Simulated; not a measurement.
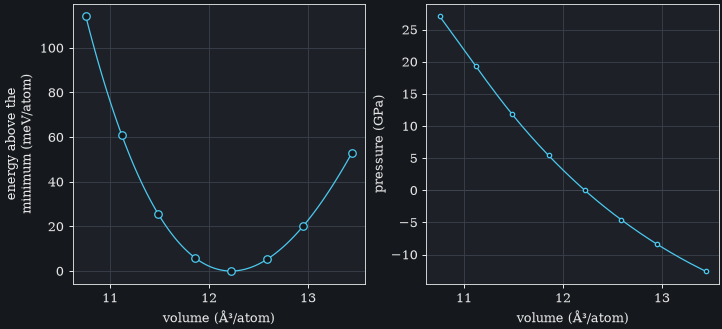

Plotted: energy above the minimum and pressure against volume for SiNi, space group Pnma (No. 62).

Structure:
```cif
data_structure
_symmetry_space_group_name_H-M 'P 1'
_symmetry_Int_Tables_number 1
_cell_length_a 5.1541
_cell_length_b 3.3755
_cell_length_c 5.6197
_cell_angle_alpha 90.000
_cell_angle_beta 90.000
_cell_angle_gamma 90.000
_cell_volume 97.77
loop_
_atom_site_label
_atom_site_type_symbol
_atom_site_fract_x
_atom_site_fract_y
_atom_site_fract_z
_atom_site_occupancy
Si1 Si 0.32125 0.75000 0.08408 1
Si2 Si 0.17875 0.25000 0.58408 1
Si3 Si 0.82125 0.75000 0.41592 1
Si4 Si 0.67875 0.25000 0.91592 1
Ni1 Ni 0.00822 0.25000 0.18849 1
Ni2 Ni 0.49178 0.75000 0.68849 1
Ni3 Ni 0.50822 0.25000 0.31151 1
Ni4 Ni 0.99178 0.75000 0.81151 1
```

Method: third-order Birch-Murnaghan fit to density functional energies at scaled volumes of the given relaxed cell, shape and atoms relaxed at each volume (as far as symmetry leaves them free); energies count from the fitted minimum; plane waves with PAW datasets, Γ-centred k mesh. Level: PBE, no spin polarisation.

wave cutoff 420 eV; k mesh 8×10×6; occupations Gaussian; smearing width 0.1 eV.

Give the fitted equation-of-state parameters.

A third-order Birch–Murnaghan fit gives V0 = 12.22 Å³/atom, B0 = 165 GPa and B′ = 4.3.

Read off the course of the pressure.

It falls from 27.06 GPa at volume 10.755 Å³/atom to −12.60 GPa at 13.443 Å³/atom, and changes sign near 12.22 Å³/atom.

Is there a gap?

No, the levels on the k mesh show a metal at every point.

Keep in mind: no spin polarisation, a magnetic state may lie lower.

Wall time of the runs with 8 atoms in the input, where recorded: PBE fixed-volume relaxation (7 runs), 56 s to 2.7 min each on 2 threads of Intel Xeon Platinum 8488C (Sapphire Rapids); PBE cell relaxation, 2.1 min on 2 threads of Arm Neoverse V2. Launch command: `dft run input.yaml --threads 2 --pin off --max-ram 5120MiB --backend cpu --events-out ev --progress --plain --runs-dir out`. The times give a sense of scale, and aren't a controlled comparison. The hosts were shared with other jobs. The program was a development build.
